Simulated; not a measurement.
**Run report: Zr$_{15}$SiO$_{32}$, geometry relaxation (part 4 of 4)**

Continued. System: Zr$_{15}$SiO$_{32}$ (defect cell, 48 atoms in the cell). Method: DFT PBE, scalar-relativistic, plane waves, PAW, no spin polarisation; cutoff 420 eV, 2×2×2 k-mesh, Gaussian smearing of 0.01 eV. The structure derives from a Materials Project entry. It belongs to a series of runs on one base structure; here: Si on a Zr site (a), charge +0, atoms relaxed at the host's cell.

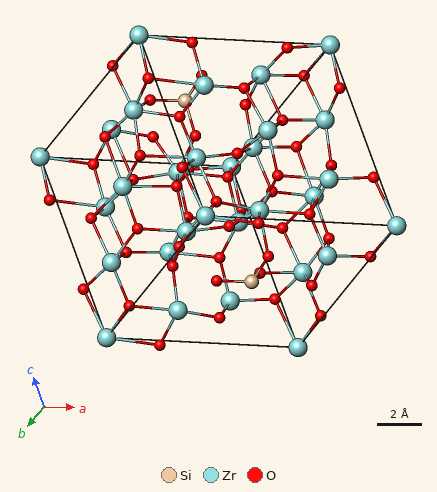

Figure 1. The geometry at step 9 of the log (ball-and-stick view of the cell of the calculation, seen at an oblique angle).

**Trajectory as extended XYZ, continued**
```
48
Lattice="7.2420 0.0000 -5.2824 0.0000 7.2420 5.2824 0.0000 -7.2420 5.2824" Properties=species:S:1:pos:R:3:forces:R:3 step=7 energy=-81632.09089 accepted=F
Si    3.6210    3.6210    0.0000    0.0000   0.0000   0.0000
Zr    3.6210    0.1886    0.0044    0.0000   0.4802  -0.1158
Zr    3.6210   -0.1886    5.2869    0.0000  -0.4802  -0.1158
Zr    3.6210   -3.6210    0.0000    0.0000   0.0000   0.0000
Zr    0.1886   -3.6210    5.2780    0.4802   0.0000   0.1158
Zr    0.0000    0.0000    5.2824    0.0000   0.0000   0.0000
Zr    0.0000    0.0000    0.0000    0.0000   0.0000   0.0000
Zr   -0.1886    3.6210    5.2780   -0.4802   0.0000   0.1158
Zr    1.8809    5.5142    2.7954    0.0996   0.0043  -0.3026
Zr    1.8809    1.7278    2.7954    0.0996  -0.0043  -0.3026
Zr    1.7278   -5.3611    2.4871   -0.0043   0.0996   0.3026
Zr    1.7278   -1.8809    2.4871   -0.0043  -0.0996   0.3026
Zr    5.5142   -1.8809    2.4871    0.0043  -0.0996   0.3026
Zr    5.3611    1.7278    2.7954   -0.0996  -0.0043  -0.3026
Zr    5.5142    1.8809   -2.7954    0.0043   0.0996   0.3026
Zr    5.3611   -1.7278   -2.4871   -0.0996   0.0043  -0.3026
O     3.6210    5.8119    1.7465    0.0000   0.0693   0.1944
O     3.6210    1.4301    1.7465    0.0000  -0.0693   0.1944
O     3.6210   -5.1930    1.7485    0.0000   0.1654  -0.2349
O     3.6210   -2.0490    1.7485    0.0000  -0.1654  -0.2349
O     0.1978   -1.9006    6.8614   -0.1158   0.0201  -0.0654
O    -0.1978    1.9006    6.8614    0.1158  -0.0201  -0.0654
O     0.1978    1.9006    1.5790   -0.1158  -0.0201  -0.0654
O    -0.1978   -1.9006    1.5790    0.1158   0.0201  -0.0654
O     0.2139    5.4567    4.2644   -0.0967   0.1700   0.0814
O     0.2139    1.7853    4.2644   -0.0967  -0.1700   0.0814
O    -0.2139   -5.4567    4.2644    0.0967  -0.1700   0.0814
O    -0.2139   -1.7853    4.2644    0.0967   0.1700   0.0814
O     3.6210   -2.1725    4.4432    0.0000   0.1158  -0.1425
O     3.6210    1.7063    4.3818    0.0000   0.1275  -0.0305
O     3.6210    2.1725   -0.8393    0.0000  -0.1158  -0.1425
O     3.6210   -1.7063   -0.9007    0.0000  -0.1275  -0.0305
O     2.0490    3.6210    3.5339    0.1654   0.0000   0.2349
O     1.9006   -0.1978    3.7035   -0.0201   0.1158   0.0654
O     1.9006    0.1978    8.9859   -0.0201  -0.1158   0.0654
O     1.4301   -3.6210    3.5359   -0.0693   0.0000  -0.1944
O     5.8119   -3.6210    3.5359    0.0693   0.0000  -0.1944
O     5.3414   -0.1978    3.7035    0.0201   0.1158   0.0654
O     5.3414    0.1978   -1.5790    0.0201  -0.1158   0.0654
O     5.1930    3.6210    3.5339   -0.1654   0.0000   0.2349
O     1.7853    0.2139    6.3004   -0.1700  -0.0967  -0.0814
O     2.1725   -3.6210    6.1217   -0.1158   0.0000   0.1425
O     1.7063    3.6210    6.1831    0.1275   0.0000   0.0305
O     1.7853   -0.2139    1.0180   -0.1700   0.0967  -0.0814
O     5.4567   -0.2139    1.0180    0.1700   0.0967  -0.0814
O     5.0695    3.6210    0.8393    0.1158   0.0000   0.1425
O     5.5357   -3.6210    0.9007   -0.1275   0.0000   0.0305
O     5.4567    0.2139    6.3004    0.1700  -0.0967  -0.0814
48
Lattice="7.2420 0.0000 -5.2824 0.0000 7.2420 5.2824 0.0000 -7.2420 5.2824" Properties=species:S:1:pos:R:3:forces:R:3 step=8 energy=-81632.16418
Si    3.6210    3.6210    0.0000    0.0000   0.0000   0.0000
Zr    3.6210    0.1871   -0.0048    0.0000  -0.0244  -0.0542
Zr    3.6210   -0.1871    5.2777    0.0000   0.0244  -0.0542
Zr    3.6210   -3.6210    0.0000    0.0000   0.0000   0.0000
Zr    0.1871   -3.6210    5.2872   -0.0244   0.0000   0.0542
Zr    0.0000    0.0000    5.2824    0.0000   0.0000   0.0000
Zr    0.0000    0.0000    0.0000    0.0000   0.0000   0.0000
Zr   -0.1871    3.6210    5.2872    0.0244   0.0000   0.0542
Zr    1.8773    5.5042    2.7639   -0.0073   0.0150   0.0307
Zr    1.8773    1.7378    2.7639   -0.0073  -0.0150   0.0307
Zr    1.7378   -5.3647    2.5186   -0.0150  -0.0073  -0.0307
Zr    1.7378   -1.8773    2.5186   -0.0150   0.0073  -0.0307
Zr    5.5042   -1.8773    2.5186    0.0150   0.0073  -0.0307
Zr    5.3647    1.7378    2.7639    0.0073  -0.0150   0.0307
Zr    5.5042    1.8773   -2.7639    0.0150  -0.0073  -0.0307
Zr    5.3647   -1.7378   -2.5186    0.0073   0.0150   0.0307
O     3.6210    5.8088    1.7460    0.0000  -0.0230  -0.0342
O     3.6210    1.4332    1.7460    0.0000   0.0230  -0.0342
O     3.6210   -5.2242    1.7234    0.0000   0.0331   0.0252
O     3.6210   -2.0178    1.7234    0.0000  -0.0331   0.0252
O     0.1676   -1.9210    6.8640    0.0176  -0.0261  -0.0084
O    -0.1676    1.9210    6.8640   -0.0176   0.0261  -0.0084
O     0.1676    1.9210    1.5815    0.0176   0.0261  -0.0084
O    -0.1676   -1.9210    1.5815   -0.0176  -0.0261  -0.0084
O     0.1657    5.4722    4.2568    0.0183   0.0136  -0.0094
O     0.1657    1.7698    4.2568    0.0183  -0.0136  -0.0094
O    -0.1657   -5.4722    4.2568   -0.0183  -0.0136  -0.0094
O    -0.1657   -1.7698    4.2568   -0.0183   0.0136  -0.0094
O     3.6210   -2.1776    4.4197    0.0000  -0.0212   0.0443
O     3.6210    1.7238    4.3690    0.0000  -0.0732  -0.0039
O     3.6210    2.1776   -0.8627    0.0000   0.0212   0.0443
O     3.6210   -1.7238   -0.9134    0.0000   0.0732  -0.0039
O     2.0178    3.6210    3.5591    0.0331   0.0000  -0.0252
O     1.9210   -0.1676    3.7009    0.0261  -0.0176   0.0084
O     1.9210    0.1676    8.9833    0.0261   0.0176   0.0084
O     1.4332   -3.6210    3.5365    0.0230   0.0000   0.0342
O     5.8088   -3.6210    3.5365   -0.0230   0.0000   0.0342
O     5.3210   -0.1676    3.7009   -0.0261  -0.0176   0.0084
O     5.3210    0.1676   -1.5815   -0.0261   0.0176   0.0084
O     5.2242    3.6210    3.5591   -0.0331   0.0000  -0.0252
O     1.7698    0.1657    6.3081   -0.0136   0.0183   0.0094
O     2.1776   -3.6210    6.1451    0.0212   0.0000  -0.0443
O     1.7238    3.6210    6.1958   -0.0732   0.0000   0.0039
O     1.7698   -0.1657    1.0256   -0.0136  -0.0183   0.0094
O     5.4722   -0.1657    1.0256    0.0136  -0.0183   0.0094
O     5.0644    3.6210    0.8627   -0.0212   0.0000  -0.0443
O     5.5182   -3.6210    0.9134    0.0732   0.0000   0.0039
O     5.4722    0.1657    6.3081    0.0136   0.0183   0.0094
48
Lattice="7.2420 0.0000 -5.2824 0.0000 7.2420 5.2824 0.0000 -7.2420 5.2824" Properties=species:S:1:pos:R:3:forces:R:3 step=9 energy=-81632.17306
Si    3.6210    3.6210    0.0000    0.0000   0.0000   0.0000
Zr    3.6210    0.2051   -0.0147    0.0000  -0.0644  -0.0018
Zr    3.6210   -0.2051    5.2677    0.0000   0.0644  -0.0018
Zr    3.6210   -3.6210    0.0000    0.0000   0.0000   0.0000
Zr    0.2051   -3.6210    5.2972   -0.0644   0.0000   0.0018
Zr    0.0000    0.0000    5.2824    0.0000   0.0000   0.0000
Zr    0.0000    0.0000    0.0000    0.0000   0.0000   0.0000
Zr   -0.2051    3.6210    5.2972    0.0644   0.0000   0.0018
Zr    1.8827    5.5088    2.7757   -0.0026   0.0055   0.0266
Zr    1.8827    1.7332    2.7757   -0.0026  -0.0055   0.0266
Zr    1.7332   -5.3593    2.5068   -0.0055  -0.0026  -0.0266
Zr    1.7332   -1.8827    2.5068   -0.0055   0.0026  -0.0266
Zr    5.5088   -1.8827    2.5068    0.0055   0.0026  -0.0266
Zr    5.3593    1.7332    2.7757    0.0026  -0.0055   0.0266
Zr    5.5088    1.8827   -2.7757    0.0055  -0.0026  -0.0266
Zr    5.3593   -1.7332   -2.5068    0.0026   0.0055   0.0266
O     3.6210    5.8108    1.7451    0.0000  -0.0058  -0.0174
O     3.6210    1.4312    1.7451    0.0000   0.0058  -0.0174
O     3.6210   -5.1839    1.7322    0.0000  -0.0088   0.0078
O     3.6210   -2.0581    1.7322    0.0000   0.0088   0.0078
O     0.1810   -1.9211    6.8639   -0.0021  -0.0110  -0.0069
O    -0.1810    1.9211    6.8639    0.0021   0.0110  -0.0069
O     0.1810    1.9211    1.5814   -0.0021   0.0110  -0.0069
O    -0.1810   -1.9211    1.5814    0.0021  -0.0110  -0.0069
O     0.1800    5.4704    4.2589   -0.0015  -0.0093  -0.0027
O     0.1800    1.7716    4.2589   -0.0015   0.0093  -0.0027
O    -0.1800   -5.4704    4.2589    0.0015   0.0093  -0.0027
O    -0.1800   -1.7716    4.2589    0.0015  -0.0093  -0.0027
O     3.6210   -2.1790    4.4253    0.0000  -0.0516  -0.0170
O     3.6210    1.7070    4.3761    0.0000  -0.0119   0.0060
O     3.6210    2.1790   -0.8571    0.0000   0.0516  -0.0170
O     3.6210   -1.7070   -0.9064    0.0000   0.0119   0.0060
O     2.0581    3.6210    3.5503   -0.0088   0.0000  -0.0078
O     1.9211   -0.1810    3.7010    0.0110   0.0021   0.0069
O     1.9211    0.1810    8.9835    0.0110  -0.0021   0.0069
O     1.4312   -3.6210    3.5373    0.0058   0.0000   0.0174
O     5.8108   -3.6210    3.5373   -0.0058   0.0000   0.0174
O     5.3209   -0.1810    3.7010   -0.0110   0.0021   0.0069
O     5.3209    0.1810   -1.5814   -0.0110  -0.0021   0.0069
O     5.1839    3.6210    3.5503    0.0088   0.0000  -0.0078
O     1.7716    0.1800    6.3060    0.0093  -0.0015   0.0027
O     2.1790   -3.6210    6.1395    0.0516   0.0000   0.0170
O     1.7070    3.6210    6.1888   -0.0119   0.0000  -0.0060
O     1.7716   -0.1800    1.0236    0.0093   0.0015   0.0027
O     5.4704   -0.1800    1.0236   -0.0093   0.0015   0.0027
O     5.0630    3.6210    0.8571   -0.0516   0.0000   0.0170
O     5.5350   -3.6210    0.9064    0.0119   0.0000  -0.0060
O     5.4704    0.1800    6.3060   -0.0093  -0.0015   0.0027
48
Lattice="7.2420 0.0000 -5.2824 0.0000 7.2420 5.2824 0.0000 -7.2420 5.2824" Properties=species:S:1:pos:R:3:forces:R:3 step=10 energy=-81632.17384
Si    3.6210    3.6210    0.0000    0.0000   0.0000   0.0000
Zr    3.6210    0.2021   -0.0149    0.0000   0.0081  -0.0096
Zr    3.6210   -0.2021    5.2676    0.0000  -0.0081  -0.0096
Zr    3.6210   -3.6210    0.0000    0.0000   0.0000   0.0000
Zr    0.2021   -3.6210    5.2973    0.0081   0.0000   0.0096
Zr    0.0000    0.0000    5.2824    0.0000   0.0000   0.0000
Zr    0.0000    0.0000    0.0000    0.0000   0.0000   0.0000
Zr   -0.2021    3.6210    5.2973   -0.0081   0.0000   0.0096
Zr    1.8831    5.5086    2.7756    0.0003  -0.0032  -0.0035
Zr    1.8831    1.7334    2.7756    0.0003   0.0032  -0.0035
Zr    1.7334   -5.3589    2.5068    0.0032   0.0003   0.0035
Zr    1.7334   -1.8831    2.5068    0.0032  -0.0003   0.0035
Zr    5.5086   -1.8831    2.5068   -0.0032  -0.0003   0.0035
Zr    5.3589    1.7334    2.7756   -0.0003   0.0032  -0.0035
Zr    5.5086    1.8831   -2.7756   -0.0032   0.0003   0.0035
Zr    5.3589   -1.7334   -2.5068   -0.0003  -0.0032  -0.0035
O     3.6210    5.8118    1.7432    0.0000   0.0026   0.0022
O     3.6210    1.4302    1.7432    0.0000  -0.0026   0.0022
O     3.6210   -5.1872    1.7303    0.0000  -0.0014  -0.0046
O     3.6210   -2.0548    1.7303    0.0000   0.0014  -0.0046
O     0.1808   -1.9240    6.8630    0.0016  -0.0010  -0.0008
O    -0.1808    1.9240    6.8630   -0.0016   0.0010  -0.0008
O     0.1808    1.9240    1.5806    0.0016   0.0010  -0.0008
O    -0.1808   -1.9240    1.5806   -0.0016  -0.0010  -0.0008
O     0.1801    5.4713    4.2579   -0.0002   0.0016  -0.0006
O     0.1801    1.7707    4.2579   -0.0002  -0.0016  -0.0006
O    -0.1801   -5.4713    4.2579    0.0002  -0.0016  -0.0006
O    -0.1801   -1.7707    4.2579    0.0002   0.0016  -0.0006
O     3.6210   -2.1829    4.4212    0.0000   0.0360  -0.0001
O     3.6210    1.7083    4.3748    0.0000   0.0004   0.0035
O     3.6210    2.1829   -0.8612    0.0000  -0.0360  -0.0001
O     3.6210   -1.7083   -0.9076    0.0000  -0.0004   0.0035
O     2.0548    3.6210    3.5521   -0.0014   0.0000   0.0046
O     1.9240   -0.1808    3.7019    0.0010  -0.0016   0.0008
O     1.9240    0.1808    8.9843    0.0010   0.0016   0.0008
O     1.4302   -3.6210    3.5392   -0.0026   0.0000  -0.0022
O     5.8118   -3.6210    3.5392    0.0026   0.0000  -0.0022
O     5.3180   -0.1808    3.7019   -0.0010  -0.0016   0.0008
O     5.3180    0.1808   -1.5806   -0.0010   0.0016   0.0008
O     5.1872    3.6210    3.5521    0.0014   0.0000   0.0046
O     1.7707    0.1801    6.3070   -0.0016  -0.0002   0.0006
O     2.1829   -3.6210    6.1436   -0.0360   0.0000   0.0001
O     1.7083    3.6210    6.1901    0.0004   0.0000  -0.0035
O     1.7707   -0.1801    1.0246   -0.0016   0.0002   0.0006
O     5.4713   -0.1801    1.0246    0.0016   0.0002   0.0006
O     5.0591    3.6210    0.8612    0.0360   0.0000   0.0001
O     5.5337   -3.6210    0.9076   -0.0004   0.0000  -0.0035
O     5.4713    0.1801    6.3070    0.0016  -0.0002   0.0006
48
Lattice="7.2420 0.0000 -5.2824 0.0000 7.2420 5.2824 0.0000 -7.2420 5.2824" Properties=species:S:1:pos:R:3:forces:R:3 step=11 energy=-81632.17397
Si    3.6210    3.6210    0.0000    0.0000   0.0000   0.0000
Zr    3.6210    0.2017   -0.0152    0.0000   0.0012   0.0011
Zr    3.6210   -0.2017    5.2673    0.0000  -0.0012   0.0011
Zr    3.6210   -3.6210    0.0000    0.0000   0.0000   0.0000
Zr    0.2017   -3.6210    5.2976    0.0012   0.0000  -0.0011
Zr    0.0000    0.0000    5.2824    0.0000   0.0000   0.0000
Zr    0.0000    0.0000    0.0000    0.0000   0.0000   0.0000
Zr   -0.2017    3.6210    5.2976   -0.0012   0.0000  -0.0011
Zr    1.8828    5.5084    2.7753    0.0003   0.0000  -0.0003
Zr    1.8828    1.7336    2.7753    0.0003   0.0000  -0.0003
Zr    1.7336   -5.3592    2.5072    0.0000   0.0003   0.0003
Zr    1.7336   -1.8828    2.5072    0.0000  -0.0003   0.0003
Zr    5.5084   -1.8828    2.5072    0.0000  -0.0003   0.0003
Zr    5.3592    1.7336    2.7753   -0.0003   0.0000  -0.0003
Zr    5.5084    1.8828   -2.7753    0.0000   0.0003   0.0003
Zr    5.3592   -1.7336   -2.5072   -0.0003   0.0000  -0.0003
O     3.6210    5.8115    1.7434    0.0000   0.0001  -0.0004
O     3.6210    1.4305    1.7434    0.0000  -0.0001  -0.0004
O     3.6210   -5.1878    1.7303    0.0000  -0.0006  -0.0009
O     3.6210   -2.0542    1.7303    0.0000   0.0006  -0.0009
O     0.1805   -1.9242    6.8630    0.0003  -0.0004  -0.0001
O    -0.1805    1.9242    6.8630   -0.0003   0.0004  -0.0001
O     0.1805    1.9242    1.5806    0.0003   0.0004  -0.0001
O    -0.1805   -1.9242    1.5806   -0.0003  -0.0004  -0.0001
O     0.1797    5.4715    4.2577    0.0001   0.0004  -0.0009
O     0.1797    1.7705    4.2577    0.0001  -0.0004  -0.0009
O    -0.1797   -5.4715    4.2577   -0.0001  -0.0004  -0.0009
O    -0.1797   -1.7705    4.2577   -0.0001   0.0004  -0.0009
O     3.6210   -2.1814    4.4221    0.0000   0.0008   0.0004
O     3.6210    1.7086    4.3750    0.0000  -0.0008   0.0004
O     3.6210    2.1814   -0.8603    0.0000  -0.0008   0.0004
O     3.6210   -1.7086   -0.9074    0.0000   0.0008   0.0004
O     2.0542    3.6210    3.5521   -0.0006   0.0000   0.0009
O     1.9242   -0.1805    3.7019    0.0004  -0.0003   0.0001
O     1.9242    0.1805    8.9843    0.0004   0.0003   0.0001
O     1.4305   -3.6210    3.5390   -0.0001   0.0000   0.0004
O     5.8115   -3.6210    3.5390    0.0001   0.0000   0.0004
O     5.3178   -0.1805    3.7019   -0.0004  -0.0003   0.0001
O     5.3178    0.1805   -1.5806   -0.0004   0.0003   0.0001
O     5.1878    3.6210    3.5521    0.0006   0.0000   0.0009
O     1.7705    0.1797    6.3072   -0.0004   0.0001   0.0009
O     2.1814   -3.6210    6.1428   -0.0008   0.0000  -0.0004
O     1.7086    3.6210    6.1899   -0.0008   0.0000  -0.0004
O     1.7705   -0.1797    1.0248   -0.0004  -0.0001   0.0009
O     5.4715   -0.1797    1.0248    0.0004  -0.0001   0.0009
O     5.0606    3.6210    0.8603    0.0008   0.0000  -0.0004
O     5.5334   -3.6210    0.9074    0.0008   0.0000  -0.0004
O     5.4715    0.1797    6.3072    0.0004   0.0001   0.0009
```

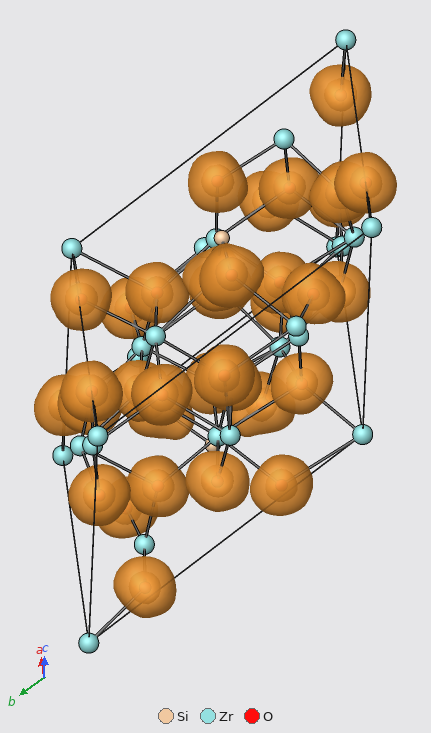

Figure 2. Isosurface of the ELF at 0.75 (orange), seen at an oblique angle. Only the valence region is drawn (cores and ρ < 0.01 e/Å³ removed). Sticks mark near contacts. The outline is the calculation cell. Along the contacts the grid gives the following. Zr–O (2.04 Å): the ELF peaks at about 0.85 in the valence shell of O, 0.6 Å from its nucleus, and drops to about 0.25 between the two atoms. The plotted fields are those of the smooth pseudo-waves, so they aren't physical inside the PAW spheres.

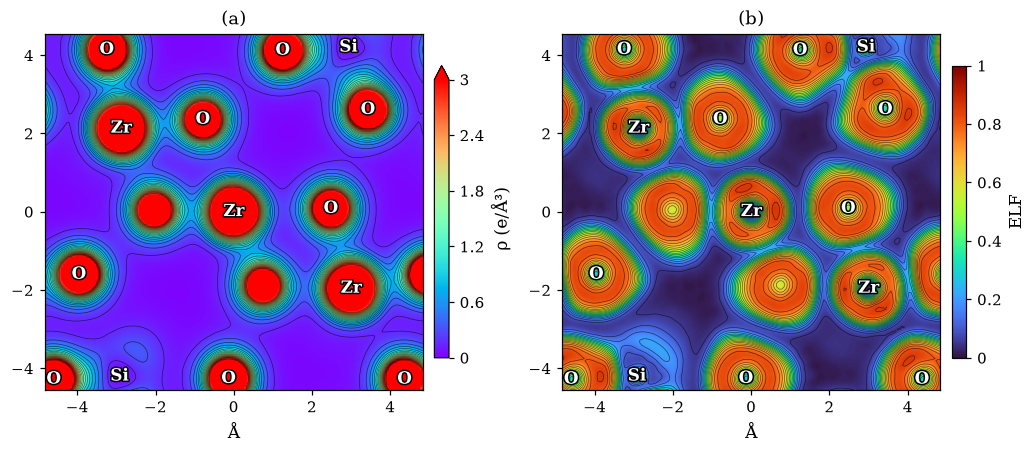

Figure 3. (a) valence charge density (pseudo); (b) ELF on the (010) plane of the calculation cell. The section cuts through Si, Zr and O sites. Si–O (1.68 Å): ρ is about 1.1 e/Å³ halfway; the ELF peaks at about 0.85 between the atoms, which marks a polar covalent bond. Zr–O (2.04 Å): the density is about 0.77 e/Å³ at the midpoint; the ELF peaks at about 0.85 in the valence shell of O, 0.6 Å from its nucleus, and drops to about 0.25 between the two atoms. Zr–O (2.13 Å): the density is about 0.64 e/Å³ at the midpoint; the ELF peaks at about 0.85 in the valence shell of O, 0.6 Å from its nucleus, and drops to about 0.20 between the two atoms. Away from the nuclei the density in this plane falls to 0.02 e/Å³ at its lowest. The strong features right at Zr lie inside the PAW spheres (semicore, d or f shells) and say nothing about bonding.

A run of the PBE relaxation behind this (48 atoms in its input) took 4.5 min (wall time) on 4 threads of Arm Neoverse V1, with a peak memory of 2.1 GiB. Launch command: `dft run input.yaml --threads 4 --pin off --max-ram 6144MiB --backend cpu --events-out ev --progress --plain --runs-dir out`. The machine was shared, so the time is rough. The program was a development build.
